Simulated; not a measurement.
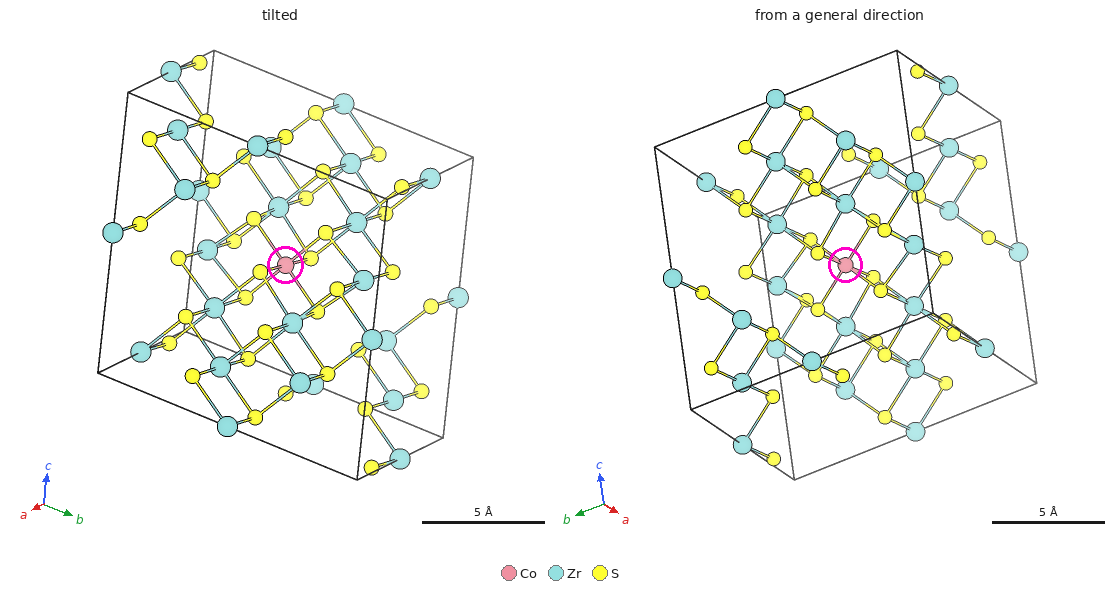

The crystal in a ball-and-stick representation, seen slightly off an axis and from a general direction. One supercell is framed, with atoms on its boundary repeated. The host is ZrS$_{2}$, in a cell of 48 sites, and the cell is neutral. A ring marks the defect's site.

> Spot the defect.

Cobalt on a zirconium site (a substitutional impurity). It is bonded to six S in an octahedral arrangement at about 2.4 Å. Some metal-metal contacts may not be counted.

Theory: DFT PBE, scalar-relativistic, plane waves, PAW. Numerical settings: E_cut = 420 eV, k-grid 2×2×2, Gaussian smearing of 0.01 eV, collinear spins.

> Does the cell have a net magnetic moment?

Yes, a net moment of 1.0 μB per cell in this solution.

The atoms were relaxed in the host's cell with the program, DFT PBE, scalar-relativistic, plane waves, PAW.

The PBE relaxation behind this (48 atoms in its input) took 5.5 min of wall time on 4 threads of virtual AMD Turin (Zen 5), with a peak memory of 6.6 GiB. The machine was shared, so the time is rough. The program was a development build.
